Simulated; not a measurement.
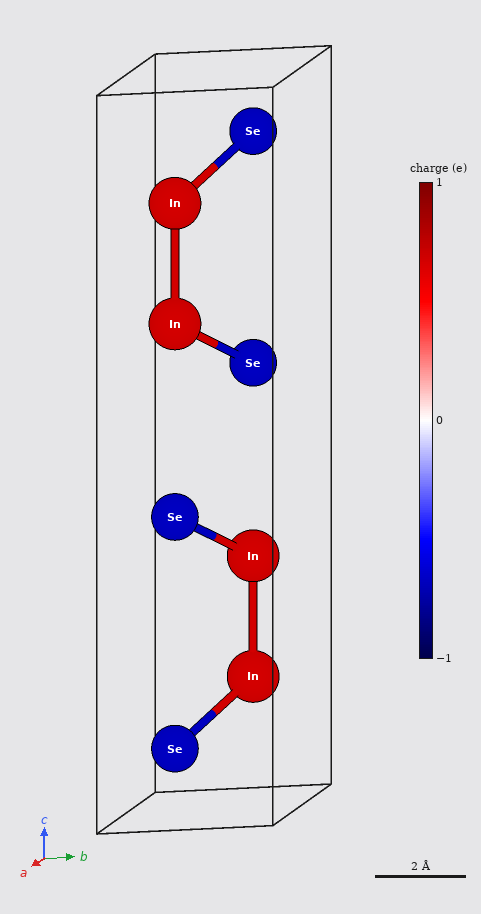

View slightly off an axis, drawn as a ball-and-stick model. The simulation cell is drawn as a box. The atoms of this InSe cell are coloured by their Bader charge.

Electronic-structure method: DFT PBEsol, scalar-relativistic, plane waves, PAW. Parameters: plane waves up to 420 eV, k-point mesh 12×12×2, Gaussian smearing of 0.02 eV, no spin polarisation.

Summarise the charge transfer.

Answer. Most positive: In; most negative: Se. Charges: about In +0.7 e; Se -0.7 e.

The structure was taken from a structure as deposited in the Crystallography Open Database. Earlier steps of the study, as a rule a relaxation of our own, may have changed the cell and positions, so they can lie some per cent off the listed ones. It went into a calculation with the program.

The PBEsol single point behind this (8 atoms in its input) needed 2 min (wall time) on 2 threads of Intel Xeon Platinum 8259CL (Skylake/Cascade Lake), with a peak memory of 1.5 GiB. The host was shared, so the time is rough. The program was a development build.
